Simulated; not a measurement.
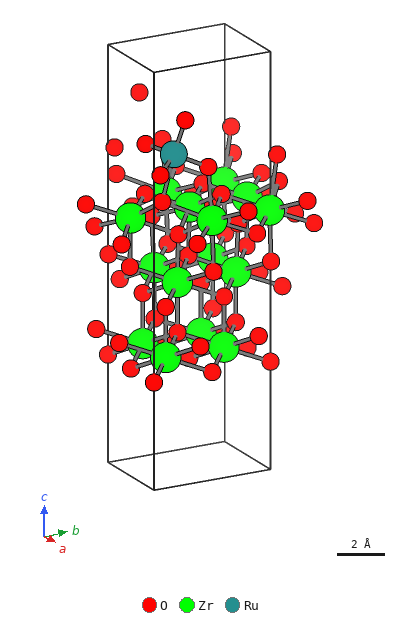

Figure 1. The input geometry (ball-and-stick view of the cell of the calculation, with the vacuum cut short, seen slightly off an axis; bonded neighbours outside the cell are drawn too). An atom can appear more than once, as a periodic image.

**Run report: Zr12RuO28, single-point calculation (part 1 of 2)**

The run: single-point calculation of Zr12RuO28 (slab, 41 atoms in the cell). Method and program: DFT PBE+D3(BJ), scalar-relativistic, plane waves, PAW, no spin polarisation.

The structure derives from an entry of the Crystallography Open Database. It belongs to a series of runs on one base structure; here: the whole at its places in the relaxed adsorbed structure.

Log
```
Engine: dft, x86_64-unknown-linux-gnu
Pseudopotentials: kind: paw
Pseudopotential: O, paw, valence charge 6, recommended cutoff 420 eV (normal), O.paw
Pseudopotential: Zr, paw, valence charge 12, recommended cutoff 420 eV (normal), Zr.paw
Pseudopotential: Ru, paw, valence charge 16, recommended cutoff 420 eV (normal), Ru.paw
Functional definition: PBE
  parameter kappa = 0.804
  parameter beta = 0.06672455060314922
  exchange = pbe_x(kappa = kappa, mu = beta*pi^2/3)
  correlation = pbe_c(beta = beta)
Crystal: 41 atoms, lattice volume = 1224.689 Å³
Basis set: ecut = 420 eV, 23839 PW (Γ), exchange–correlation on 100×100×384 points (8 copies of the dense FFT grid, shifted against one another)
Bands: 205, of which v1, the nominal top of the filled ones, is band 164 counted from 1 (163 counted from 0)
Symmetry: 1 space group operations
Space group: P1 (ITA 1), of the structure as read, at distance tolerance 1.1e-4 Å
k-points: 5 of 9 (time reversal used)
Non-local potential: O, projectors of the file, l = 0: 2, l = 1: 2, l = 2: 1
Non-local potential: Zr, projectors of the file, l = 0: 3, l = 1: 2, l = 2: 2, l = 3: 2
Non-local potential: Ru, projectors of the file, l = 0: 3, l = 1: 2, l = 2: 2, l = 3: 1
PAW form: soft (Blöchl's): semilocal exchange-correlation on the pseudo side does not see the compensation charge
PAW one-centre angular grid: O, 110 points (default); XC on 64 Gauss nodes
PAW one-centre angular grid: Zr, 590 points (default); XC on 64 Gauss nodes
PAW one-centre angular grid: Ru, 590 points (default); XC on 64 Gauss nodes
Initial density: superposition of atomic densities (neutral atoms: chi_scale 0, normalization atom), corrected by the library's trained network
Initial wavefunctions: pseudopotential atomic-orbital guess
Functional: x = pbe(κ = 0.804, μ = 0.2195149727645171), c = pbe(β = 0.06672455060314922)
SCF iter   1: F=—  HF=-72031.881842 eV  |F-HF|=—  |Δ(HF+E_count)|=         —  Δρ=6.69e-3  dr2=1.49e0  ethr=1.77e-3  p=-0.779 e·Å  D=-1.15e-1 V/Å  ΔV_dip=3.14 eV  dr2_dipole=4.38e-1  V_vac-E_F(+/−)=7.07/3.93 eV  ⟨swp⟩=6.0  Hψ=4040  notcnv=0  defer=71
efield: sawtooth ramp at fractional position 0.9781 (placed from the atoms, in the widest stretch of the axis that holds none; the zero of the levels goes with the place), width 0.0400; the density the first Hamiltonian is built on has a dipole p = -0.779 e·Å; the dipole correction subtracts the counter field D = -1.15e-1 V/Å, which shifts the + side's vacuum level by +3.14 eV against the − side's; the planar-averaged density in the ramp window peaks in size at 6.7e-6 e/Å³
preconditioner: auto → Resta (q_TF=auto, 2.190 Å⁻¹)  ε∞=2.4  [insulator: Δε(μ)=2.099 eV  Ē_g=15.498 eV  σ=0.050 eV  W_gap=1.00  n_scr=228 (ndim 8)  ℏωp=18.3 eV  f_vac=0.588  D(μ)=0.00/eV (n_scr^D=0)  ε∞_Penn≈2.4  vacuum switching on, ρ_ref=1.7e-2 e/Å³]
SCF iter   2: F=—  HF=-72031.654717 eV  |F-HF|=—  |Δ(HF+E_count)|=   2.27e-1  Δρ=8.77e-3  dr2=1.35e0  ethr=4.55e-4  p=-0.204 e·Å  D=-3.02e-2 V/Å  ΔV_dip=0.82 eV  dr2_dipole=5.16e-4  V_vac-E_F(+/−)=6.79/5.97 eV  ⟨swp⟩=3.0  Hψ=1975  notcnv=0  defer=185
SCF iter   3: F=—  HF=-72031.557496 eV  |F-HF|=—  |Δ(HF+E_count)|=   9.72e-2  Δρ=5.52e-3  dr2=5.37e-1  ethr=4.11e-4  p=-0.211 e·Å  D=-3.12e-2 V/Å  ΔV_dip=0.85 eV  dr2_dipole=6.61e-3  V_vac-E_F(+/−)=6.60/5.74 eV  ⟨swp⟩=3.0  Hψ=1780  notcnv=0  defer=185
SCF iter   4: F=—  HF=-72031.503217 eV  |F-HF|=—  |Δ(HF+E_count)|=   5.43e-2  Δρ=1.99e-3  dr2=4.71e-2  ethr=1.64e-4  p=-0.238 e·Å  D=-3.52e-2 V/Å  ΔV_dip=0.96 eV  dr2_dipole=1.90e-3  V_vac-E_F(+/−)=6.71/5.75 eV  ⟨swp⟩=2.0  Hψ=1410  notcnv=0  defer=185
SCF iter   5: F=—  HF=-72031.498609 eV  |F-HF|=—  |Δ(HF+E_count)|=   4.61e-3  Δρ=1.23e-3  dr2=2.50e-2  ethr=1.44e-5  p=-0.197 e·Å  D=-2.92e-2 V/Å  ΔV_dip=0.80 eV  dr2_dipole=6.54e-5  V_vac-E_F(+/−)=6.67/5.88 eV  ⟨swp⟩=2.0  Hψ=1605  notcnv=0  defer=185
SCF iter   6: F=—  HF=-72031.496807 eV  |F-HF|=—  |Δ(HF+E_count)|=   1.80e-3  Δρ=4.64e-4  dr2=2.45e-3  ethr=7.62e-6  p=-0.176 e·Å  D=-2.60e-2 V/Å  ΔV_dip=0.71 eV  dr2_dipole=4.80e-6  V_vac-E_F(+/−)=6.66/5.95 eV  ⟨swp⟩=2.0  Hψ=1406  notcnv=0  defer=185
SCF iter   7: F=—  HF=-72031.496964 eV  |F-HF|=—  |Δ(HF+E_count)|=   1.57e-4  Δρ=3.26e-4  dr2=1.42e-3  ethr=7.46e-7  p=-0.172 e·Å  D=-2.54e-2 V/Å  ΔV_dip=0.69 eV  dr2_dipole=1.32e-6  V_vac-E_F(+/−)=6.66/5.96 eV  ⟨swp⟩=2.2  Hψ=1399  notcnv=0  defer=185
SCF iter   8: F=—  HF=-72031.496902 eV  |F-HF|=—  |Δ(HF+E_count)|=   6.21e-5  Δρ=1.09e-4  dr2=7.76e-5  ethr=4.32e-7  p=-0.170 e·Å  D=-2.52e-2 V/Å  ΔV_dip=0.69 eV  dr2_dipole=1.46e-8  V_vac-E_F(+/−)=6.66/5.97 eV  ⟨swp⟩=2.0  Hψ=1235  notcnv=0  defer=185
SCF iter   9: F=—  HF=-72031.496928 eV  |F-HF|=—  |Δ(HF+E_count)|=   2.54e-5  Δρ=4.19e-5  dr2=1.11e-5  ethr=2.36e-8  p=-0.169 e·Å  D=-2.50e-2 V/Å  ΔV_dip=0.68 eV  dr2_dipole=1.54e-8  V_vac-E_F(+/−)=6.66/5.97 eV  ⟨swp⟩=2.0  Hψ=1595  notcnv=0  defer=185
SCF iter  10: F=—  HF=-72031.496935 eV  |F-HF|=—  |Δ(HF+E_count)|=   7.22e-6  Δρ=1.63e-5  dr2=2.32e-6  ethr=3.37e-9  p=-0.170 e·Å  D=-2.50e-2 V/Å  ΔV_dip=0.68 eV  dr2_dipole=4.08e-10  V_vac-E_F(+/−)=6.66/5.97 eV  ⟨swp⟩=2.0  Hψ=1400  notcnv=0  defer=185
SCF iter  11: F=—  HF=-72031.496936 eV  |F-HF|=—  |Δ(HF+E_count)|=   8.85e-7  Δρ=1.00e-5  dr2=1.25e-6  ethr=7.07e-10  p=-0.170 e·Å  D=-2.50e-2 V/Å  ΔV_dip=0.68 eV  dr2_dipole=7.09e-9  V_vac-E_F(+/−)=6.66/5.97 eV  ⟨swp⟩=2.0  Hψ=1400  notcnv=0  defer=185
SCF iter  12: F=—  HF=-72031.496936 eV  |F-HF|=—  |Δ(HF+E_count)|=   1.68e-7  Δρ=6.00e-6  dr2=4.66e-7  ethr=3.80e-10  p=-0.169 e·Å  D=-2.50e-2 V/Å  ΔV_dip=0.68 eV  dr2_dipole=3.35e-12  V_vac-E_F(+/−)=6.66/5.97 eV  ⟨swp⟩=2.2  Hψ=1367  notcnv=0  defer=185
SCF iter  13: F=-72031.496936 eV  HF=-72031.496936 eV  |F-HF|=1.60e-8  |Δ(HF+E_count)|=   3.40e-8  Δρ=2.38e-6  dr2=7.38e-8  ethr=3.05e-11  p=-0.169 e·Å  D=-2.50e-2 V/Å  ΔV_dip=0.68 eV  dr2_dipole=1.53e-10  V_vac-E_F(+/−)=6.66/5.97 eV  ⟨swp⟩=19.4  Hψ=6345  notcnv=0
WARN: dispersion: an atom stands within reach of a switch of its C6 between two reference coordination numbers of its element: through that C6 alone, e_disp changes by 0.025 eV or more while the distances to its neighbours run over a stretch of 0.05 Å that contains this geometry (sites counted from 0 in the run's list of atoms or, in a supercell that it derives, in that cell's: here a list of 41) — site 36 (Ru): coordination number 5.255 (about 5.07 to 5.44 with every neighbour 0.05 Å farther or nearer), switch near 5.374 between the references 1.858 (weight 1.00) and 8.889 (weight 0.00), e_disp changing by some 0.08 eV. This is how the published method behaves, and the energy and the forces stay consistent. Where you compare this geometry's total energy with another's, compare their components.e_disp too, and, where the geometries are yours to choose, keep both on one side of the switch, which a site's coordination number tells: a relaxation that ends in reach of it can search the other side under relax.adjacent_minimum: search, except where no move that the cell, the constraints and the symmetry allow carries the atom there
SCF 1 converged in 13 iterations: F = -72031.496936 eV  dr2 = 7.38e-8
  greatest PAW one-centre occupation: 0.997 electrons in one spin orbital (limit 2), on the Ru atom at site 36 (counted from 0), in its partial waves of l = 0
```

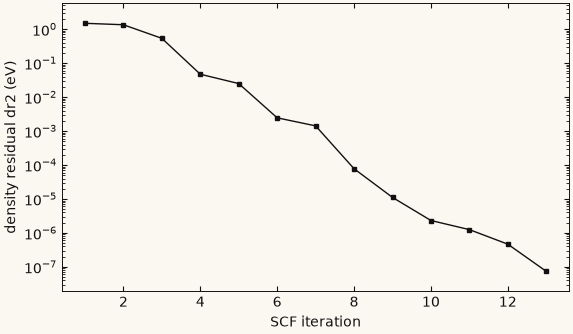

Figure 2. Convergence of the self-consistent field: density residual dr2 against the SCF iteration. The residual falls at every step.

```
SCF converged after 13 iterations
Free energy (F): -72031.496936 eV
Harris-Foulkes:  -72031.496936 eV  (|F-HF|=1.60e-8)
Internal energy: -72031.496936 eV  (E = F + TS)
E sigma→0 (E₀):  -72031.496936 eV
Fermi energy:    0.361650 eV
Dipole field:    D = -0.025041 V/Å  (p = -0.169482 e·Å, saw-weighted, corrected)
Work function:   Φ+ = 6.6577 eV   Φ− = 5.9736 eV
Levels:          The Fermi level and band energies are counted from a zero that moves with the ramp; work functions are not
--- Per-component energies (eV) ---
  E_band       = -4832.479072
  E_kinetic    = 9412.385510
  E_local      = -394691.528252  (includes V_loc(G=0)·N_el)
  E_nonlocal   = 2584.186903
  E_hartree    = 192604.273716
  E_xc         = -4211.161929
  E_vxc        = -5184.753917  (∫ρ·V_xc dr)
  E_paw        = -43309.465936  (= ΣΔE_a)
  E_vpaw       = -2151.571621  (= ΣTr[D̂ρ^β])
  E_aug_tail   = 0.069087  (compensation charges beyond the density's cutoff)
  E_efield     = 0.002122  (sawtooth field / dipole correction)
  E_vefield    = -9.864937  (∫n·V_field dr)
  E_ewald      = 165587.650029
  E_disp       = -7.908186  (pairwise vdW)
  E_smearing   = -0.000000  (= −TS)
  E_closure    = 0.000000  (closes the sum)
  Σ components = -72031.496936   (vs F -72031.496936, Δ=0.00e0)
--- Forces (eV/Å), atoms counted from 1 ---
  atom   1  O      0.01801331     0.01001005    -0.66527840
  atom   2  O     -0.01026564    -0.00560689    -0.66389520
  atom   3  O     -0.01904766     0.02153542    -0.67813680
  atom   4  O      0.00949863    -0.02713474    -0.67797267
  atom   5  Zr    -0.03491600     0.11699797     0.95653228
  atom   6  Zr     0.08521275    -0.08769402     0.95498575
  atom   7  Zr     0.03768851     0.02027902     0.77674122
  atom   8  Zr    -0.08376504    -0.04674498     0.77414167
  atom   9  O      0.08536191     0.01813581     0.15526282
  atom  10  O      0.05794960     0.06428573     0.14946921
  atom  11  O     -0.08709232    -0.04955163     0.40272173
  atom  12  O     -0.05702341    -0.03401953     0.38492190
  atom  13  O     -0.48837800    -0.27502113    -0.30546009
  atom  14  O     -0.30227397    -0.18234386    -0.08267199
  atom  15  O      0.49298212     0.07297158    -0.72379538
  atom  16  O      0.29813655     0.38562982    -0.73028647
  atom  17  Zr    -0.00439357     0.00828654    -0.02241390
  atom  18  Zr    -0.00111884    -0.00198987    -0.02643892
  atom  19  Zr    -0.00336402     0.00000783    -0.01490629
  atom  20  Zr    -0.00556391     0.00196792    -0.01989894
  atom  21  O     -0.00156709    -0.00841541     0.00636377
  atom  22  O      0.01046611     0.00180105     0.00179307
  atom  23  O      0.00373445    -0.00189825    -0.00507459
  atom  24  O      0.00165905    -0.00647775     0.00896565
  atom  25  O     -0.00236555     0.01044980     0.01719218
  atom  26  O     -0.00069644     0.00483573     0.01519051
  atom  27  O      0.00664773    -0.01241125     0.01721090
  atom  28  O     -0.01295632     0.00897071     0.01963120
  atom  29  Zr     0.00669143     0.00404049    -0.02410620
  atom  30  Zr    -0.00069426    -0.00557586    -0.02414937
  atom  31  Zr    -0.00315088     0.01648413    -0.00790181
  atom  32  Zr    -0.00096840    -0.00253611    -0.01699361
  atom  33  O     -0.01234089     0.01534167     0.01549688
  atom  34  O      0.00882734    -0.02527842     0.00870893
  atom  35  O      0.00911678     0.00475305     0.00879716
  atom  36  O     -0.00599306    -0.00167433     0.01184710
  atom  37  Ru    -0.00465827    -0.00908898    -0.00698712
  atom  38  O      0.00696847     0.00315524     0.00084517
  atom  39  O      0.00603686    -0.00326719     0.00663033
  atom  40  O      0.00529440     0.00051958    -0.00083239
  atom  41  O     -0.00770972    -0.00376261     0.00353119
  max |Σ_I F_I| component: 2.20e-4 eV/Å
--- Band table (eV; the first three rows and the last of 5) ---
  k-point 0: bands = ["-76.0976", "-48.1101", "-48.0864", "-48.0774", "-48.0631", "-48.0574", "-48.0462", "-48.0202", "-48.0021", "-47.9994", "-47.9083", "-47.7408", "-47.7254", "-46.1932", "-46.1040", "-46.0406", "-26.5980", "-26.5756", "-26.5560", "-26.5014", "-26.4897", "-26.4756", "-26.4607", "-26.3950", "-26.3385", "-26.3153", "-26.2293", "-26.1874", "-26.1673", "-26.1553", "-26.0866", "-26.0680", "-26.0651", "-26.0366", "-26.0363", "-26.0297", "-26.0052", "-25.9767", "-25.9735", "-25.9666",
      "-25.9617", "-25.9272", "-25.9267", "-25.9000", "-25.8877", "-25.8828", "-25.8689", "-25.8625", "-25.8418", "-25.7571", "-25.7145", "-25.6195", "-18.3358", "-17.9534", "-17.9230", "-17.8931", "-17.8705", "-17.1410", "-17.0867", "-17.0578", "-16.9881", "-16.9643", "-16.6321", "-16.5739", "-16.5404", "-16.4821", "-16.4114", "-16.3690", "-16.3071", "-16.2350", "-16.1270", "-15.9797", "-15.7268", "-15.5140", "-15.5134", "-15.5056", "-15.4284", "-15.3811", "-15.3737", "-15.2951",
      "-6.4806", "-6.4349", "-6.2641", "-6.2340", "-6.1469", "-5.4773", "-5.4713", "-5.4501", "-5.0094", "-4.9925", "-4.7009", "-4.4898", "-4.3231", "-4.3203", "-4.2779", "-4.2537", "-4.1377", "-4.1157", "-4.0675", "-4.0134", "-4.0103", "-3.9924", "-3.9791", "-3.9702", "-3.8234", "-3.5233", "-3.4695", "-3.4502", "-3.4268", "-3.4189", "-3.4064", "-3.3512", "-3.1171", "-3.0815", "-2.9170", "-2.7804", "-2.7491", "-2.7184", "-2.4240", "-2.3073",
      "-2.2994", "-2.1834", "-2.1597", "-2.1373", "-2.1041", "-1.9359", "-1.8939", "-1.8900", "-1.8876", "-1.8351", "-1.7288", "-1.6648", "-1.6012", "-1.5946", "-1.5827", "-1.5562", "-1.5368", "-1.5277", "-1.4903", "-1.4614", "-1.4060", "-1.3938", "-1.3867", "-1.3229", "-1.2916", "-1.2595", "-1.1662", "-1.1263", "-1.0040", "-0.9994", "-0.9236", "-0.8111", "-0.7618", "-0.6880", "-0.6544", "-0.5917", "-0.5332", "-0.4584", "-0.4282", "-0.4010",
      "-0.3673", "-0.1835", "-0.1276", "-0.1075", "0.8334", "0.8489", "2.6148", "2.8609", "3.6108", "3.6362", "3.7525", "3.8218", "3.9437", "3.9829", "4.0302", "4.0587", "4.0760", "4.0833", "4.0865", "4.1574", "4.1786", "4.1847", "4.2059", "4.2304", "4.2328", "4.4653", "4.4688", "4.5187", "4.5447", "4.5939", "4.7606", "4.7754", "4.8066", "4.8904", "5.1626", "5.1799", "5.1834", "5.5133", "5.6729", "5.9847",
      "6.0723", "6.0912", "6.2185", "6.2549", "6.2733"]
```

Cost: the PBE+D3(BJ) single point behind this (41 atoms in its input) took 17 s of wall time on 8 threads of Intel Xeon 6975P-C (Granite Rapids), with a peak memory of 5.2 GiB. Launch command: `dft run input.yaml --threads 8 --pin off --max-ram 20480MiB --backend cpu --events-out ev --progress --plain --runs-dir out`. The host was shared with other jobs. The program was a development build.
